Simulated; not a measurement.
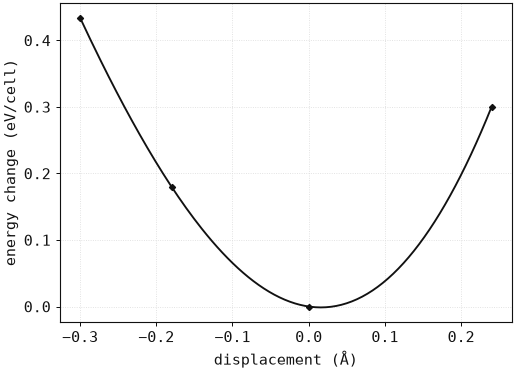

The figure shows the energy change against displacement.

How it was computed, with an electronic-structure code: one atom of a crystal moved along a line, all else fixed, by plane-wave density functional theory with PAW datasets, free energies less that of the undisturbed cell, pressure positive in compression; scalar-relativistic. Level: r2SCAN, no spin polarisation.

For which of these solids was it computed?
A. SiO₂, P4_2/mnm (No. 136), 7.8 Å³/atom, direction [-0.70711, -0.70711, 0.0], moved atom 3
B. SiC, F-43m (No. 216), 10.3 Å³/atom, direction [0.0, 0.0, 1.0], moved atom 5
C. W, Fm-3m (No. 225), 16.2 Å³/atom, direction [0.70711, -0.70711, 0.0], moved atom 1

Answer. C, W: energy change from 0.0000 eV/cell to 0.4340 eV/cell. The others give: SiC, energy change from 0.0000 eV/cell to 0.4747 eV/cell; SiO₂, energy change from 0.0000 eV/cell to 0.7115 eV/cell.

Timing: 24 of the runs behind this (r2SCAN single point; inputs of 6 to 8 atoms) took 4.7 s to 4.6 min of wall time each (median 23 s), on 1 to 2 threads of various AMD EPYC and Intel Xeon processors. The hosts were shared, so the times are rough. The program was a development build.
